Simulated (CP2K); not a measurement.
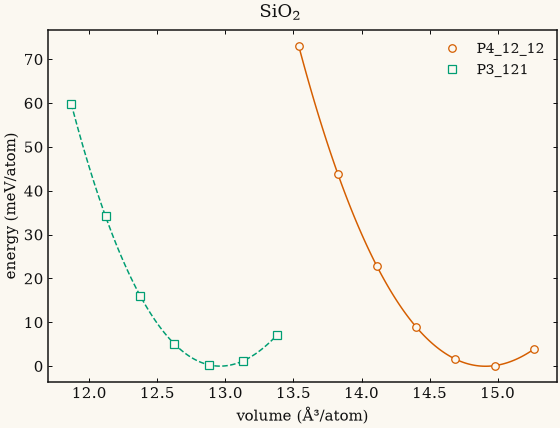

Figure. Energy against volume, with one curve for each structure, for SiO₂. Each energy curve has its own zero, so the curves don't rank the structures.

Settings that differ: P4_12_12: k mesh 6×6×4; P3_121: k mesh 6×6×5.

The fitted equilibrium volumes, smallest first, are P3_121 12.961, P4_12_12 14.911 Å³/atom. The fitted bulk moduli, smallest first, are P4_12_12 154.2, P3_121 178.3 GPa.

How it was computed, with CP2K 2026.2: DFT in Gaussian orbitals with a plane-wave density, no spin polarisation; energies at scaled volumes of the given cell, shape and fractions fixed, counted from the fit's minimum, third-order Birch-Murnaghan fit. Level: PBE.

- occupations: Fermi–Dirac
- smearing width: 0.05 eV
- potentials: GTH PBE with UZH TZVP basis
- density cutoff: 8163 eV

Note: the atomic fractions, and in a volume scan the shape, are frozen while scaling, which makes layered, chain and framework solids too stiff.

Time and hardware: of two timed runs behind this (PBE equation of state; inputs of 9 to 12 atoms), the shorter needed 1.7 min of wall time and the longer 6.8 min, on 3 to 8 threads of AMD EPYC 7R43 (Zen 3) or Intel Xeon 6975P-C (Granite Rapids). The hosts were shared with other jobs, which can slow a run.
